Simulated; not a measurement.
## Y2CI2: single-point calculation (part 2 of 2)

Y2CI2 (P-3m1, 5 atoms in the cell); DFT, HSE06, plane waves, PAW, no spin polarisation; cutoff 420 eV, 6×6×2 k-mesh, fixed occupations. The structure derives from a Materials Project entry. The geometry comes from this level: r2scan-rvv10.

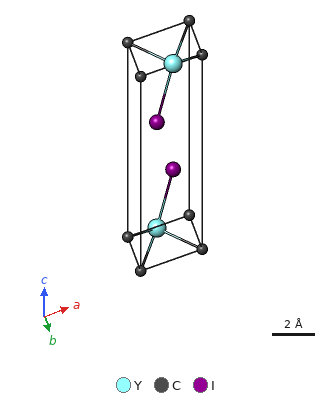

*The structure (ball-and-stick view of the cell of the calculation, seen at an oblique angle).*

Output, continued:
```
--- Forces (eV/Å), atoms counted from 1 ---
  atom   1  Y      0.00000000     0.00000000    -0.08198647
  atom   2  Y     -0.00000000    -0.00000000     0.08198647
  atom   3  C      0.00000000     0.00000000     0.00000000
  atom   4  I     -0.00000000     0.00000000     0.08316498
  atom   5  I      0.00000000    -0.00000000    -0.08316498
  max |Σ_I F_I| component: 1.39e-17 eV/Å
--- Stress (GPa, compression-positive) ---
        0.129982       0.000000       0.000000
        0.000000       0.129982       0.000000
        0.000000       0.000000       0.446118
  P = ⅓ Tr σ = 0.2354 GPa (2.354 kbar)
--- Band table (eV; the first three rows and the last of 14) ---
  k-point 0: bands = ["-38.9458", "-38.9456", "-38.9398", "-38.9398", "-38.9395", "-38.9395", "-38.9116", "-38.9116", "-38.9116", "-38.9116", "-36.4409", "-36.3813", "-15.4096", "-14.9942", "-14.9934", "-14.9934", "-14.9220", "-14.9220", "-5.9881", "-5.7061", "-1.1697", "4.1186", "4.3763", "6.7597", "6.7597", "7.2655", "7.2655", "7.4897", "8.2487", "8.2487", "11.5161", "11.5161", "11.7623", "12.7167", "12.9700"]
  k-point 1: bands = ["-38.9458", "-38.9456", "-38.9398", "-38.9398", "-38.9395", "-38.9395", "-38.9116", "-38.9116", "-38.9116", "-38.9116", "-36.4409", "-36.3813", "-15.4095", "-14.9944", "-14.9934", "-14.9934", "-14.9220", "-14.9220", "-5.9450", "-5.7553", "-1.1430", "3.5195", "5.4313", "6.7163", "6.7163", "6.7917", "7.3687", "7.3687", "8.1743", "8.1743", "11.5228", "11.5228", "11.9320", "12.7885", "13.4050"]
  k-point 2: bands = ["-38.9455", "-38.9453", "-38.9401", "-38.9399", "-38.9399", "-38.9396", "-38.9116", "-38.9115", "-38.9109", "-38.9109", "-36.4320", "-36.3794", "-15.3821", "-15.1170", "-15.0235", "-14.9884", "-14.9498", "-14.9250", "-5.7909", "-5.5450", "-1.0238", "4.1074", "4.6995", "6.0550", "6.2337", "6.7806", "6.9794", "7.2569", "7.4484", "7.9517", "10.8056", "11.9661", "12.0288", "12.8844", "13.1726"]
  k-point 13: bands = ["-38.9441", "-38.9441", "-38.9407", "-38.9407", "-38.9404", "-38.9400", "-38.9100", "-38.9100", "-38.9098", "-38.9097", "-36.3869", "-36.3869", "-15.2857", "-15.2857", "-15.2803", "-15.0628", "-14.9917", "-14.9917", "-4.9419", "-4.9419", "-0.5504", "4.2397", "4.3251", "4.3251", "4.5083", "5.4403", "5.4403", "6.7987", "6.7987", "7.7441", "11.8869", "12.0137", "12.0137", "12.7451", "14.1615"]
```

File rho_z.tsv:
```
# z_ang	rho[e/angstrom^3]
# format = dft-planar-average/11
# lattice	3.857538242	0.000000000	0.000000000
# lattice	-1.928769121	3.340726113	0.000000000
# lattice	0.000000000	0.000000000	10.470241308
# sites	5
# site	39	0.000000000	2.227150742	1.309585792
# site	39	1.928769121	1.113575371	9.160655516
# site	6	0.000000000	0.000000000	0.000000000
# site	53	0.000000000	2.227150742	7.007120161
# site	53	1.928769121	1.113575371	3.463121147
0.000000	3.596539e-1
0.145420	3.565833e-1
0.290840	3.497755e-1
0.436260	3.504366e-1
0.581680	3.754895e-1
0.727100	4.329077e-1
0.872520	5.080749e-1
1.017940	5.718522e-1
1.163360	6.049642e-1
1.308780	6.092535e-1
1.454200	5.889024e-1
1.599620	5.363279e-1
1.745040	4.481460e-1
1.890460	3.438156e-1
2.035880	2.553869e-1
2.181300	2.037147e-1
2.326720	1.913626e-1
2.472140	2.098424e-1
2.617560	2.495016e-1
2.762980	3.114643e-1
2.908400	4.476569e-1
3.053820	6.995476e-1
3.199240	9.985877e-1
3.344660	1.219853e0
3.490080	1.273893e0
3.635500	1.140010e0
3.780920	8.683496e-1
3.926340	5.669961e-1
4.071761	3.487534e-1
4.217181	2.374293e-1
4.362601	1.730718e-1
4.508021	1.222674e-1
4.653441	8.493087e-2
4.798861	5.881787e-2
4.944281	4.235557e-2
5.089701	3.304348e-2
5.235121	3.026903e-2
5.380541	3.304348e-2
5.525961	4.235557e-2
5.671381	5.881787e-2
5.816801	8.493087e-2
5.962221	1.222674e-1
6.107641	1.730718e-1
6.253061	2.374293e-1
6.398481	3.487534e-1
6.543901	5.669961e-1
6.689321	8.683496e-1
6.834741	1.140010e0
6.980161	1.273893e0
7.125581	1.219853e0
7.271001	9.985877e-1
7.416421	6.995476e-1
7.561841	4.476569e-1
7.707261	3.114643e-1
7.852681	2.495016e-1
7.998101	2.098424e-1
8.143521	1.913626e-1
8.288941	2.037147e-1
8.434361	2.553869e-1
8.579781	3.438156e-1
8.725201	4.481460e-1
8.870621	5.363279e-1
9.016041	5.889024e-1
9.161461	6.092535e-1
9.306881	6.049642e-1
9.452301	5.718522e-1
9.597721	5.080749e-1
9.743141	4.329077e-1
9.888561	3.754895e-1
10.033981	3.504366e-1
10.179401	3.497755e-1
10.324821	3.565833e-1
```

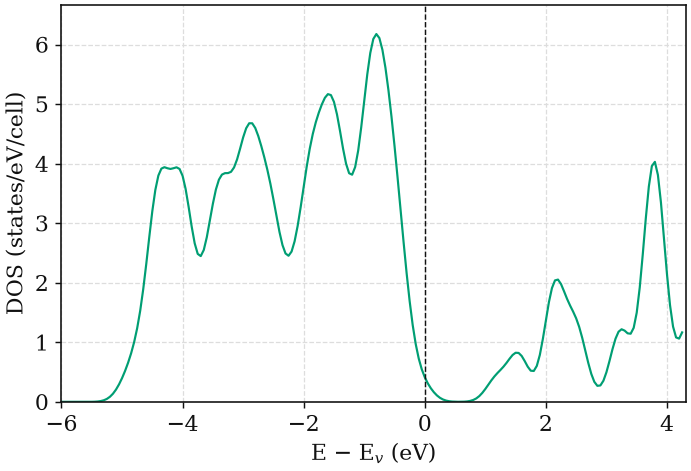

*Density of states (the curve is built from the levels of the k mesh with Gaussians 0.4 eV wide, which also blur the band edges), with energies from the valence-band top.*

There is a gap of 1.15 eV on the k-point mesh. Small ripples come from the finite k-point mesh.

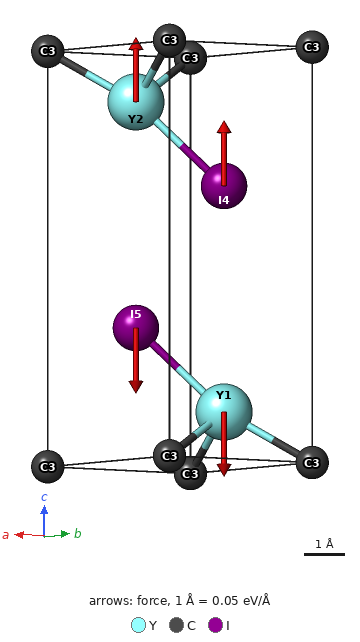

*Forces on the atoms as red arrows (ball-and-stick view of the cell of the calculation, seen at an oblique angle; atoms are numbered from 1 in the order of the input).*

The largest act on I4, I5 (0.08 eV/Å); Y1, Y2 (0.08 eV/Å). The geometry is not a stationary point of this energy.

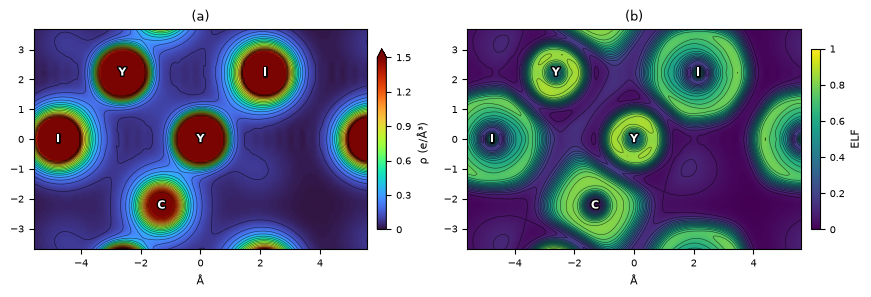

*(a) valence charge density (pseudo); (b) electron localisation function on the (110) plane of the conventional cell.*

Atoms in the plane: Y, C and I. Y–C (2.58 Å): ρ at the midpoint is about 0.3 e/Å³; the ELF is about 0.20 at the midpoint. Y–I (3.10 Å): the density is about 0.23 e/Å³ at the midpoint, with its minimum of 0.2 e/Å³ about 1.4 Å from Y; the ELF peaks at about 0.75 in the valence shell of I, 1.3 Å from its nucleus, and drops to about 0.15 between the two atoms, which marks a largely ionic contact. Away from the nuclei the density in this plane falls to 0.006 e/Å³ at its lowest. The strong features right at Y lie inside the PAW spheres (semicore, d or f shells) and say nothing about bonding. The fields are those of the smooth PAW valence density.

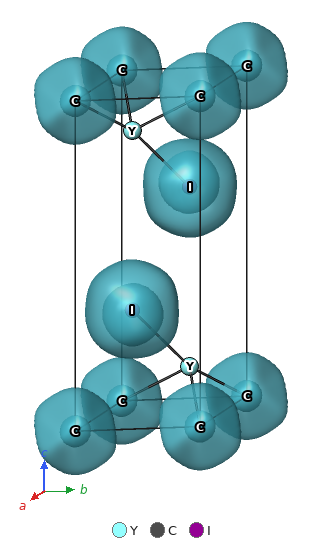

*Isosurface of the ELF at 0.65 (cyan), seen slightly off an axis. Only the valence region is drawn (cores and ρ < 0.01 e/Å³ removed). Sticks mark near contacts. The outline is the cell set on symmetry axes.*

Along the contacts the grid gives the following. Y–C (2.58 Å): the ELF is about 0.20 at the midpoint.

The run was set up as follows.

The input:
```yaml
crystal:
  lattice:
    - [3.8575382416, 0.0, 0.0]
    - [-1.9287691208, 3.3407261133, 0.0]
    - [0.0, 0.0, 10.4702413079]
  atoms:
    - { symbol: "Y", position: [0.3333333333, 0.6666666667, 0.1250769446] }
    - { symbol: "Y", position: [0.6666666667, 0.3333333333, 0.8749230554] }
    - { symbol: C, position: [0.0, 0.0, 0.0] }
    - { symbol: I, position: [0.3333333333, 0.6666666667, 0.6692415155] }
    - { symbol: I, position: [0.6666666667, 0.3333333333, 0.3307584845] }
kpoints:
  mp_grid: { grid: [6, 6, 2] }
hamiltonian:
  xc: hse06
scf:
  occupations: { method: fixed }
  n_extra_bands: 5
output:
  forces: true
  stress: true
  eigenvalues: true
  write_density: true
  write_potential: true
  elf: true
  volumetric_format: npy
```

Command:
```bash
dft run input.yaml --threads 4 --pin off --max-ram 4608MiB --backend cpu --events-out ev --progress --plain --runs-dir out
```

Key numbers:

| quantity | value |
| --- | --- |
| outcome | converged |
| space group (tolerance 0.01 Å) | P-3m1 (164) |
| electrons treated | 60 |
| free energy | −22993.8535 eV |
| Fermi energy | 8.249 eV |
| gap on the k-point mesh | 1.15 eV |
| pressure | 0.24 GPa |
| largest force (length of the vector) | 0.083 eV/Å |
| hardware | 4 threads of Arm Neoverse N1, 90 GiB of memory available, shared host |
| wall time | 76 s (CPU time 4.6 min) |
| peak memory | 2.8 GiB |

Warnings of the run: the exchange loop's threshold is looser than advised for the stress; the SCF threshold is looser than advised for the printed stress. Spin-orbit coupling is left out, which matters for I.
